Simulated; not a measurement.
Run report: W$_{17}$AsS$_{36}$, single-point calculation (part 2 of 2)

The same run, continued: W$_{17}$AsS$_{36}$ (defect cell, 54 atoms in the cell); DFT PBE, scalar-relativistic, plane waves, PAW, spin-polarised; cutoff 420 eV, 3×3×1 k-mesh, Gaussian smearing of 0.05 eV, collinear spins. The structure derives from a Materials Project entry.

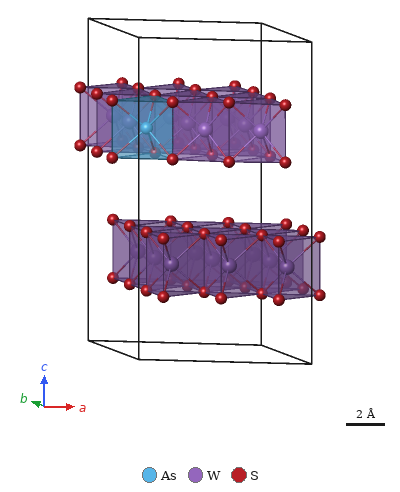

**Figure 1.** The structure as given in the input (polyhedral view of the cell of the calculation, with the vacuum cut short, seen slightly off an axis; polyhedra are completed across the faces of the cell). An atom can appear more than once, as a periodic image.

The program's output, continued
```
  k-point 1 ↑: bands = ["-71.1327", "-71.1277", "-71.1240", "-71.1239", "-71.1204", "-71.1193", "-71.1193", "-71.1184", "-71.1168", "-71.1168", "-71.0820", "-71.0614", "-71.0602", "-71.0598", "-71.0547", "-71.0537", "-71.0513", "-35.5773", "-35.5479", "-35.5422", "-35.5422", "-35.5380", "-35.5380", "-35.5302", "-35.5158", "-35.4813", "-35.4589", "-35.4589", "-35.4500", "-35.4161", "-35.4128", "-35.4128", "-35.4030", "-35.3987", "-35.3954", "-35.3849", "-35.3802", "-35.3711", "-35.3710", "-35.3616",
      "-35.3540", "-35.3540", "-35.3508", "-35.3478", "-35.3478", "-35.3468", "-35.3448", "-35.3448", "-35.3326", "-35.3322", "-35.3186", "-35.3186", "-35.3157", "-35.3152", "-35.3142", "-35.3078", "-35.2979", "-35.2963", "-35.2954", "-35.2902", "-35.2892", "-35.2883", "-35.2863", "-35.2786", "-35.2659", "-35.2448", "-35.2311", "-35.2150", "-33.3270", "-33.3270", "-33.2852", "-33.2851", "-33.2700", "-12.0583", "-11.7117", "-11.3785", "-11.1654", "-10.8945", "-10.7449", "-10.6984",
      "-10.6979", "-10.2494", "-10.2119", "-10.1650", "-10.0471", "-10.0359", "-10.0344", "-10.0260", "-10.0059", "-9.9088", "-9.8866", "-9.8492", "-9.8472", "-9.8303", "-9.8128", "-9.6769", "-9.6493", "-9.6476", "-9.6439", "-9.6384", "-9.6108", "-9.6097", "-9.5721", "-9.5667", "-9.5049", "-9.4520", "-9.4517", "-9.1996", "-9.1782", "-6.7116", "-3.5391", "-3.5170", "-3.4240", "-3.2805", "-3.1474", "-3.1396", "-3.1394", "-3.0452", "-2.9850", "-2.9368",
      "-2.9365", "-2.7625", "-2.7421", "-2.6956", "-2.6503", "-2.6501", "-2.5473", "-2.5417", "-2.5260", "-2.4736", "-2.4136", "-2.3763", "-2.2204", "-2.1396", "-2.0969", "-2.0950", "-2.0320", "-1.9069", "-1.8227", "-1.8168", "-1.7485", "-1.7451", "-1.5703", "-1.5688", "-1.5402", "-1.5010", "-1.4876", "-1.4729", "-1.4661", "-1.3726", "-1.3692", "-1.3190", "-1.2792", "-1.2489", "-1.2386", "-1.1709", "-1.1110", "-0.9339", "-0.8056", "-0.7644",
      "-0.7226", "-0.7082", "-0.6781", "-0.6096", "-0.6055", "-0.5892", "-0.5864", "-0.5685", "-0.5401", "-0.5388", "-0.5251", "-0.5068", "-0.4817", "-0.4678", "-0.4513", "-0.4416", "-0.2506", "-0.0919", "-0.0477", "0.1189", "0.1904", "0.2153", "0.2903", "0.3112", "0.3571", "0.4093", "0.5122", "0.5404", "0.6106", "0.6107", "0.6762", "0.6763", "0.6886", "0.6923", "0.6927", "0.6979", "0.7177", "0.7327", "0.7512", "0.9043",
      "0.9115", "0.9187", "0.9190", "0.9754", "1.0563", "1.0808", "1.2037", "1.2903", "1.3204", "1.3218", "1.3457", "1.3725", "1.4148", "1.4667", "1.5007", "1.5307", "1.8196", "1.8927", "1.9143", "1.9200", "1.9223", "1.9375", "2.0219", "2.0224", "2.1083", "2.1452", "2.1580", "2.2313", "2.3938", "2.4462", "2.4465", "2.5574", "2.6850", "3.1334", "3.1942", "3.7585", "4.8675", "4.8794", "4.9920", "5.0128",
      "5.1311", "5.1498", "5.1640", "5.1752", "5.2090", "5.3002", "5.3162", "5.3374", "5.3462", "5.4060", "5.4216", "5.4319", "5.5535", "5.5852", "5.5857"]
  k-point 2 ↑: bands = ["-71.1327", "-71.1277", "-71.1240", "-71.1239", "-71.1204", "-71.1193", "-71.1193", "-71.1184", "-71.1168", "-71.1168", "-71.0820", "-71.0615", "-71.0602", "-71.0598", "-71.0545", "-71.0539", "-71.0512", "-35.5773", "-35.5481", "-35.5422", "-35.5422", "-35.5380", "-35.5380", "-35.5302", "-35.5159", "-35.4811", "-35.4589", "-35.4589", "-35.4496", "-35.4163", "-35.4128", "-35.4128", "-35.4030", "-35.3988", "-35.3954", "-35.3849", "-35.3803", "-35.3711", "-35.3710", "-35.3616",
      "-35.3540", "-35.3540", "-35.3508", "-35.3478", "-35.3478", "-35.3468", "-35.3448", "-35.3448", "-35.3326", "-35.3322", "-35.3186", "-35.3186", "-35.3155", "-35.3153", "-35.3144", "-35.3076", "-35.2978", "-35.2963", "-35.2956", "-35.2901", "-35.2892", "-35.2882", "-35.2863", "-35.2788", "-35.2659", "-35.2447", "-35.2313", "-35.2148", "-33.3270", "-33.3270", "-33.2852", "-33.2851", "-33.2700", "-12.0584", "-11.7117", "-11.3779", "-11.1654", "-10.8943", "-10.7458", "-10.6984",
      "-10.6979", "-10.2495", "-10.2119", "-10.1642", "-10.0478", "-10.0359", "-10.0345", "-10.0259", "-10.0058", "-9.9087", "-9.8866", "-9.8492", "-9.8472", "-9.8301", "-9.8130", "-9.6760", "-9.6495", "-9.6476", "-9.6444", "-9.6385", "-9.6108", "-9.6097", "-9.5721", "-9.5669", "-9.5050", "-9.4520", "-9.4517", "-9.2007", "-9.1771", "-6.7114", "-3.5392", "-3.5173", "-3.4244", "-3.2805", "-3.1472", "-3.1396", "-3.1394", "-3.0454", "-2.9854", "-2.9368",
      "-2.9365", "-2.7622", "-2.7418", "-2.6952", "-2.6503", "-2.6501", "-2.5473", "-2.5417", "-2.5261", "-2.4734", "-2.4134", "-2.3767", "-2.2204", "-2.1396", "-2.0969", "-2.0950", "-2.0324", "-1.9068", "-1.8224", "-1.8166", "-1.7485", "-1.7451", "-1.5703", "-1.5690", "-1.5403", "-1.5010", "-1.4877", "-1.4729", "-1.4661", "-1.3727", "-1.3692", "-1.3191", "-1.2796", "-1.2489", "-1.2387", "-1.1710", "-1.1101", "-0.9334", "-0.8057", "-0.7649",
      "-0.7228", "-0.7086", "-0.6772", "-0.6095", "-0.6055", "-0.5892", "-0.5863", "-0.5683", "-0.5402", "-0.5387", "-0.5251", "-0.5068", "-0.4816", "-0.4677", "-0.4512", "-0.4416", "-0.2508", "-0.0919", "-0.0477", "0.1189", "0.1904", "0.2148", "0.2908", "0.3112", "0.3571", "0.4092", "0.5124", "0.5406", "0.6106", "0.6107", "0.6762", "0.6763", "0.6886", "0.6923", "0.6926", "0.6976", "0.7177", "0.7328", "0.7512", "0.9041",
      "0.9115", "0.9186", "0.9190", "0.9751", "1.0568", "1.0806", "1.2038", "1.2898", "1.3204", "1.3218", "1.3458", "1.3724", "1.4151", "1.4663", "1.5008", "1.5307", "1.8196", "1.8940", "1.9141", "1.9201", "1.9221", "1.9376", "2.0219", "2.0224", "2.1084", "2.1452", "2.1581", "2.2297", "2.3938", "2.4462", "2.4465", "2.5573", "2.6850", "3.1346", "3.1937", "3.7584", "4.8674", "4.8793", "4.9918", "5.0126",
      "5.1308", "5.1500", "5.1640", "5.1753", "5.2092", "5.3003", "5.3164", "5.3375", "5.3464", "5.4060", "5.4225", "5.4319", "5.5533", "5.5852", "5.5857"]
  k-point 4 ↓: bands = ["-71.1327", "-71.1277", "-71.1240", "-71.1239", "-71.1204", "-71.1193", "-71.1193", "-71.1184", "-71.1168", "-71.1168", "-71.0820", "-71.0613", "-71.0601", "-71.0599", "-71.0547", "-71.0535", "-71.0513", "-35.5773", "-35.5480", "-35.5422", "-35.5422", "-35.5380", "-35.5380", "-35.5301", "-35.5158", "-35.4812", "-35.4589", "-35.4589", "-35.4498", "-35.4160", "-35.4128", "-35.4128", "-35.4030", "-35.3986", "-35.3954", "-35.3849", "-35.3802", "-35.3711", "-35.3710", "-35.3616",
      "-35.3540", "-35.3540", "-35.3508", "-35.3478", "-35.3478", "-35.3468", "-35.3448", "-35.3448", "-35.3326", "-35.3322", "-35.3186", "-35.3186", "-35.3156", "-35.3151", "-35.3143", "-35.3077", "-35.2979", "-35.2963", "-35.2955", "-35.2901", "-35.2892", "-35.2883", "-35.2862", "-35.2786", "-35.2659", "-35.2448", "-35.2310", "-35.2149", "-33.3270", "-33.3270", "-33.2852", "-33.2851", "-33.2700", "-12.0584", "-11.7117", "-11.3775", "-11.1654", "-10.8952", "-10.7452", "-10.6984",
      "-10.6979", "-10.2494", "-10.2119", "-10.1643", "-10.0473", "-10.0359", "-10.0345", "-10.0260", "-10.0058", "-9.9090", "-9.8866", "-9.8491", "-9.8472", "-9.8300", "-9.8128", "-9.6765", "-9.6494", "-9.6476", "-9.6441", "-9.6387", "-9.6108", "-9.6097", "-9.5721", "-9.5669", "-9.5049", "-9.4520", "-9.4517", "-9.2004", "-9.1773", "-6.7113", "-3.5392", "-3.5175", "-3.4243", "-3.2805", "-3.1470", "-3.1396", "-3.1394", "-3.0453", "-2.9849", "-2.9368",
      "-2.9365", "-2.7622", "-2.7419", "-2.6953", "-2.6503", "-2.6501", "-2.5473", "-2.5417", "-2.5257", "-2.4731", "-2.4137", "-2.3768", "-2.2204", "-2.1398", "-2.0969", "-2.0950", "-2.0323", "-1.9071", "-1.8222", "-1.8168", "-1.7485", "-1.7451", "-1.5703", "-1.5690", "-1.5406", "-1.5010", "-1.4877", "-1.4728", "-1.4661", "-1.3727", "-1.3692", "-1.3191", "-1.2796", "-1.2490", "-1.2387", "-1.1714", "-1.1102", "-0.9333", "-0.8056", "-0.7645",
      "-0.7226", "-0.7087", "-0.6780", "-0.6095", "-0.6055", "-0.5892", "-0.5864", "-0.5683", "-0.5402", "-0.5387", "-0.5251", "-0.5068", "-0.4817", "-0.4673", "-0.4511", "-0.4416", "-0.2506", "-0.0922", "-0.0474", "0.1189", "0.1904", "0.2152", "0.2910", "0.3112", "0.3573", "0.4091", "0.5120", "0.5409", "0.6106", "0.6107", "0.6762", "0.6763", "0.6886", "0.6923", "0.6927", "0.6981", "0.7177", "0.7327", "0.7516", "0.9036",
      "0.9115", "0.9185", "0.9190", "0.9748", "1.0564", "1.0806", "1.2039", "1.2899", "1.3204", "1.3220", "1.3458", "1.3727", "1.4148", "1.4666", "1.5009", "1.5307", "1.8196", "1.8944", "1.9142", "1.9202", "1.9223", "1.9376", "2.0219", "2.0224", "2.1078", "2.1452", "2.1588", "2.2293", "2.3941", "2.4462", "2.4465", "2.5573", "2.6851", "3.1341", "3.1946", "3.7587", "4.8675", "4.8795", "4.9919", "5.0128",
      "5.1311", "5.1497", "5.1640", "5.1751", "5.2093", "5.3005", "5.3163", "5.3374", "5.3464", "5.4060", "5.4224", "5.4318", "5.5532", "5.5851", "5.5857"]
--- Löwdin populations: 54 sites ---
  site symbol       q [e]    m [muB]
     0     As     14.4865     0.0000
     1      W     13.5102     0.0001
     2      W     13.5101     0.0001
     3      W     13.5102     0.0001
     4      W     13.5106     0.0001
     5      W     13.5406     0.0000
     6      W     13.5100     0.0001
     7      W     13.5246     0.0000
     8      W     13.5101     0.0001
     9      W     13.5235     0.0000
    10      W     13.5235     0.0000
    11      W     13.5237     0.0000
    12      W     13.5237     0.0000
    13      W     13.5235     0.0000
    14      W     13.5237     0.0000
    15      W     13.5235    -0.0000
    16      W     13.5235     0.0000
    17      W     13.5235     0.0000
    18      S      6.1187     0.0000
    19      S      6.1187    -0.0000
    20      S      6.1187    -0.0000
    21      S      6.1187    -0.0000
    22      S      6.1187    -0.0000
    23      S      6.1187    -0.0000
    24      S      6.1187    -0.0000
    25      S      6.1187    -0.0000
    26      S      6.1187    -0.0000
    27      S      6.1517     0.0000
    28      S      6.1511     0.0000
    29      S      6.0978     0.0000
    30      S      6.0979     0.0000
    31      S      6.1275     0.0000
    32      S      6.0977     0.0000
    33      S      6.1521     0.0000
    34      S      6.1277     0.0000
    35      S      6.1276     0.0000
    36      S      6.1173     0.0000
    37      S      6.1189     0.0000
    38      S      6.1189     0.0000
    39      S      6.1189     0.0000
    40      S      6.1189     0.0000
    41      S      6.1197     0.0000
    42      S      6.1189     0.0000
    43      S      6.1191     0.0000
    44      S      6.1189     0.0000
    45      S      6.1497     0.0000
    46      S      6.1498     0.0000
    47      S      6.0970     0.0000
    48      S      6.0971     0.0000
    49      S      6.1267     0.0000
    50      S      6.0968     0.0000
    51      S      6.1499     0.0000
    52      S      6.1267     0.0000
    53      S      6.1266     0.0000
  spilling = 0.009138 (of n_electrons = 469.000000)
--- Band densities, each state counted as filled ---
  window                                       electrons  max residual (eV)  cut levels
  e_range: [-0.25, 0.25]             2.000000 + 2.000000             5.8e-6           0
  e_range: [-1.2, 0]               13.444444 + 13.444444             9.9e-6           0
  e_range: [0, 1.2]                  1.222222 + 1.222222             3.6e-6           0
  e_range: [0.44, 0.67]              1.000000 + 1.000000             3.6e-6           0
```

The run was set up as follows.

Input
```yaml
crystal:
  lattice:
    - [9.549626, 0.0, 0.0]
    - [-4.774813, 8.270218, 0.0]
    - [0.0, 0.0, 23.668763]
  atoms:
    - { symbol: As, position: [0.1114296558, 0.2228132275, 0.6519246538] }
    - { symbol: W, position: [0.1138635448, 0.5635343084, 0.6519024012] }
    - { symbol: W, position: [0.1139209507, 0.8843095731, 0.651886934] }
    - { symbol: W, position: [0.4497604899, 0.220212876, 0.6519046328] }
    - { symbol: W, position: [0.4498063776, 0.5634900501, 0.6519186146] }
    - { symbol: W, position: [0.4447036076, 0.8893341705, 0.651914298] }
    - { symbol: W, position: [0.7704935352, 0.2202158571, 0.6518786401] }
    - { symbol: W, position: [0.7780749774, 0.5560331534, 0.6518737569] }
    - { symbol: W, position: [0.7705501588, 0.8842865727, 0.6518826263] }
    - { symbol: W, position: [0.2222834772, 0.1112639875, 0.3479183408] }
    - { symbol: W, position: [0.2222846798, 0.4445932771, 0.3479195259] }
    - { symbol: W, position: [0.2222796849, 0.7779245912, 0.3479131922] }
    - { symbol: W, position: [0.5556204367, 0.1112685573, 0.3479145953] }
    - { symbol: W, position: [0.5556112778, 0.4445924791, 0.3479260085] }
    - { symbol: W, position: [0.5556200016, 0.7779248528, 0.347914134] }
    - { symbol: W, position: [0.8889539695, 0.1112625841, 0.3479186068] }
    - { symbol: W, position: [0.8889544247, 0.4445910902, 0.3479247184] }
    - { symbol: W, position: [0.8889533162, 0.7779344418, 0.3479237774] }
    - { symbol: S, position: [0.1111742089, 0.2223758269, 0.2814675948] }
    - { symbol: S, position: [0.1111656208, 0.5556956227, 0.2814682072] }
    - { symbol: S, position: [0.1111657183, 0.8890392004, 0.2814669864] }
    - { symbol: S, position: [0.4445098006, 0.2223844659, 0.2814686914] }
    - { symbol: S, position: [0.4445079114, 0.5556973389, 0.2814693526] }
    - { symbol: S, position: [0.4445092058, 0.8890408922, 0.2814653415] }
    - { symbol: S, position: [0.7778461989, 0.2223803158, 0.281467924] }
    - { symbol: S, position: [0.7778364023, 0.5557022799, 0.2814766562] }
    - { symbol: S, position: [0.7778452243, 0.8890377833, 0.2814674519] }
    - { symbol: S, position: [0.2275732353, 0.106428112, 0.5865550276] }
    - { symbol: S, position: [0.2276591648, 0.4551171744, 0.5865822829] }
    - { symbol: S, position: [0.2250974636, 0.7794605849, 0.584298559] }
    - { symbol: S, position: [0.5544788863, 0.1089656447, 0.5842960191] }
    - { symbol: S, position: [0.5549916048, 0.4444925668, 0.5858319334] }
    - { symbol: S, position: [0.5545170237, 0.7794271417, 0.5843299023] }
    - { symbol: S, position: [0.878903141, 0.1064478575, 0.5865309872] }
    - { symbol: S, position: [0.889613832, 0.4445167161, 0.5858176919] }
    - { symbol: S, position: [0.8896126808, 0.7791075731, 0.5858236962] }
    - { symbol: S, position: [0.1111730257, 0.222372396, 0.4143741216] }
    - { symbol: S, position: [0.1111934836, 0.5557142129, 0.4143691383] }
    - { symbol: S, position: [0.1111920918, 0.8890514512, 0.4143683233] }
    - { symbol: S, position: [0.444492035, 0.2223536371, 0.4143703801] }
    - { symbol: S, position: [0.4444957853, 0.5557157475, 0.4143699651] }
    - { symbol: S, position: [0.4445060277, 0.8890388924, 0.414355215] }
    - { symbol: S, position: [0.777834157, 0.2223534126, 0.4143698031] }
    - { symbol: S, position: [0.7778423517, 0.5557083986, 0.4143715146] }
    - { symbol: S, position: [0.7778336522, 0.8890506296, 0.4143694667] }
    - { symbol: S, position: [0.2276678899, 0.1063570375, 0.7172084528] }
    - { symbol: S, position: [0.2277797248, 0.4553465648, 0.7172489331] }
    - { symbol: S, position: [0.2251309772, 0.7795322567, 0.7195183883] }
    - { symbol: S, position: [0.5545322072, 0.1089594832, 0.7195125285] }
    - { symbol: S, position: [0.5551244015, 0.4445367474, 0.7179792827] }
    - { symbol: S, position: [0.554597307, 0.7795365648, 0.7194840986] }
    - { symbol: S, position: [0.878767949, 0.1063329897, 0.717208689] }
    - { symbol: S, position: [0.8895350338, 0.4444996994, 0.7179617259] }
    - { symbol: S, position: [0.8895748124, 0.7790423727, 0.7179452618] }
magnetization:
  spin_polarized: true
basis:
  ecutwfc: 420
  fft_grid_basis: typed
kpoints:
  mp_grid: { grid: [3, 3, 1] }
hamiltonian:
  xc: pbe
  pseudopotentials: { kind: paw }
scf:
  occupations: { method: gaussian, width: 0.05 }
  n_extra_bands: 20
output:
  forces: true
  stress: false
  eigenvalues: true
  bader: false
  write_density: false
  volumetric_format: npy
  populations: true
  band_densities:
    - { e_range: [-0.25, 0.25] }
    - { e_range: [-1.2, 0.0] }
    - { e_range: [0.0, 1.2] }
    - { e_range: [0.44, 0.67] }
  dos:
    e_range: [-30, 8]
    de: 0.02
    method: { smearing: { sigma: 0.03, scheme: gaussian } }
    projected: { site_lists: { As: [As], S: [S], W: [W] } }
checkpoint:
  read: start.run
  write: ck
  compress: false
  write_wavefunctions: false
  write_every: 100000
```

Run as:
```bash
dft run input.yaml --threads 8 --pin off --max-ram 16384MiB --backend cpu --events-out ev --progress --plain --runs-dir out
```

Results in brief

- outcome: converged
- electrons treated: 469
- free energy: −213911.7208 eV
- Fermi energy: 3.204 eV
- gap on the k-point mesh: none (metallic)
- net moment of the cell: 0.00 μB
- integrated absolute moment: 0.00 μB
- largest force (length of the vector): 0.026 eV/Å
- hardware: 8 threads of AMD EPYC (Zen 3), 32 GiB of memory available, shared host
- wall time: 18 min (CPU time 2.3 h)
- peak memory: 14 GiB

Notes on the run: no lower state was ruled out. Spin–orbit coupling is left out, which matters for W.
